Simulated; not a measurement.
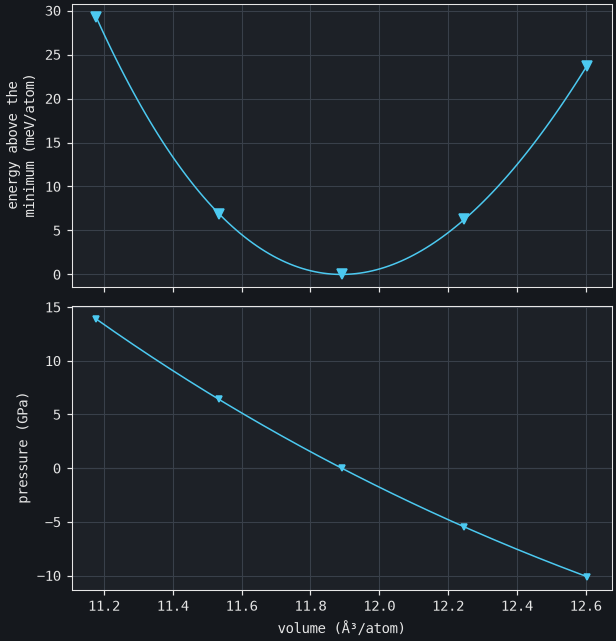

The plot gives the computed energy above the minimum and pressure against volume for Ti₂O, space group P-3m1 (No. 164).

The given structure:
```cif
data_structure
_symmetry_space_group_name_H-M 'P 1'
_symmetry_Int_Tables_number 1
_cell_length_a 2.9530
_cell_length_b 2.9530
_cell_length_c 4.7237
_cell_angle_alpha 90.000
_cell_angle_beta 90.000
_cell_angle_gamma 120.000
_cell_volume 35.67
loop_
_atom_site_label
_atom_site_type_symbol
_atom_site_fract_x
_atom_site_fract_y
_atom_site_fract_z
_atom_site_occupancy
Ti1 Ti 0.66667 0.33333 0.26267 1
Ti2 Ti 0.33333 0.66667 0.73733 1
O1 O 0.00000 0.00000 0.00000 1
```

Computed with an electronic-structure code: third-order Birch-Murnaghan fit to density functional energies at scaled volumes of the given relaxed cell, shape and atoms relaxed at each volume (as far as symmetry leaves them free); energies count from the fitted minimum; plane waves with PAW datasets, Γ-centred k mesh. Level: PBEsol, no spin polarisation.

| setting | value |
| --- | --- |
| wave cutoff | 420 eV |
| k mesh | 18×18×10 |
| occupations | Gaussian |
| smearing width | 0.1 eV |

### Give the fitted equation-of-state parameters.

A third-order Birch–Murnaghan fit gives V0 = 11.89 Å³/atom, B0 = 197 GPa and B′ = 4.3.

### Read off the course of the pressure.

It falls from 13.90 GPa at volume 11.177 Å³/atom to −10.10 GPa at 12.604 Å³/atom, and changes sign near 11.89 Å³/atom.

Limits of the calculation: no spin polarisation, a magnetic state may lie lower.

The computed values:

```csv
volume (Å³/atom),energy above the minimum (meV/atom),pressure (GPa)
11.177,29.3,13.90
11.534,6.9,6.41
11.891,0.0,0.00
12.247,6.3,-5.46
12.604,23.7,-10.10
```

Wall time of the runs with 3 atoms in the input, where recorded: PBEsol fixed-volume relaxation (4 runs), 36 to 42 s each on one thread of AMD EPYC 7R13 (Zen 3); PBEsol cell relaxation, 80 s on one thread of Arm Neoverse V2. Launch command: `dft run input.yaml --threads 1 --pin off --max-ram 2560MiB --backend cpu --events-out ev --progress --plain --runs-dir out`. The times give a sense of scale, and aren't a controlled comparison. The hosts were shared, so the times are rough. The program was a development build.
